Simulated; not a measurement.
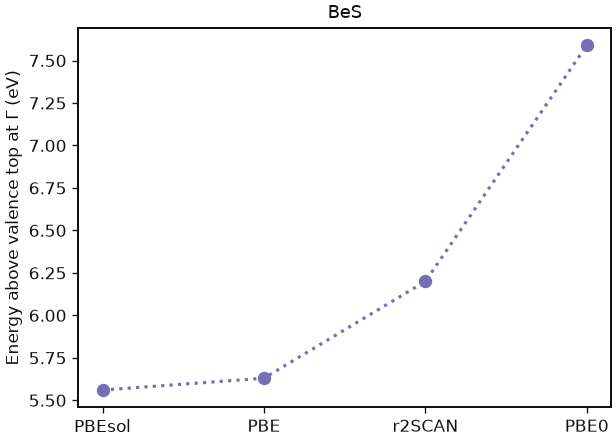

Lowest conduction level at Γ, counted from the valence-band top at Γ, by several methods on one cell of zincblende BeS, space group F-43m (No. 216), 2 atoms in the primitive cell, volume scaled by a factor 0.96; cubic a = 4.784 Å. All runs are without spin-orbit coupling and carry no moments. The cell is at 6 GPa in PBE. The smallest gap lies off these points.

| method | program | Γ (eV) |
| --- | --- | --- |
| PBEsol | unnamed code | 5.56 |
| PBE | unnamed code | 5.63 |
| r2SCAN | unnamed code | 6.20 |
| PBE0 | unnamed code | 7.59 |

Estimate the HSE06 values. It was run as: HSE06, built-in PAW, 6×6×6 k mesh, 420 eV cutoff, Fermi-Dirac smearing of 0.05 eV.

HSE06 screens off the long-range part of PBE0's exact exchange, so it lies between PBE and PBE0, here 0.74 eV under PBE0 at Γ. HSE06 gives 6.85 eV at Γ, which is +1.22 eV from PBE at Γ.

How do the methods rank at Γ?

From low to high: PBEsol 5.56, PBE 5.63, r2SCAN 6.20, HSE06 6.85, PBE0 7.59 eV.

Settings. PBEsol: built-in PAW, 9×9×9 k mesh, 420 eV cutoff, Fermi-Dirac smearing of 0.05 eV. PBE: built-in PAW, 9×9×9 k mesh, 420 eV cutoff, Fermi-Dirac smearing of 0.05 eV. r2SCAN: built-in PAW, 9×9×9 k mesh, 500 eV cutoff, Fermi-Dirac smearing of 0.05 eV. PBE0: built-in PAW, 6×6×6 k mesh, 420 eV cutoff, Fermi-Dirac smearing of 0.05 eV.

These are five of the 7 methods that were run on this cell. PBEsol, r2SCAN, HSE06 and PBE0: the PAW data sets were made with another functional. LDA, GGA and most meta-GGA functionals understate gaps. HSE06 and PBE0: the k mesh is thin for exact exchange. Over all k points computed the smallest gap is 2.93 eV in PBEsol, 3.11 eV in PBE, 3.57 eV in r2SCAN, 3.96 eV in HSE06 and 4.67 eV in PBE0, and a mesh with an odd division can miss a smaller one.

Wall time of the runs with 2 atoms in the input: PBEsol single point, 1.1 s on one thread; r2SCAN single point, 1.5 s on 2 threads; PBE single point, 2.4 s on one thread; PBE0 single point, 5.5 s on one NVIDIA H100 GPU, with 2 threads; HSE06 single point, 11 s on one NVIDIA H100 GPU, with 2 threads. They ran on 1 to 2 threads of various AMD EPYC, Arm Neoverse and Intel Xeon processors, plus one NVIDIA H100 GPU for 2 of the runs. Each time covers all that its run computed. The hosts were shared, and the program was a development build.
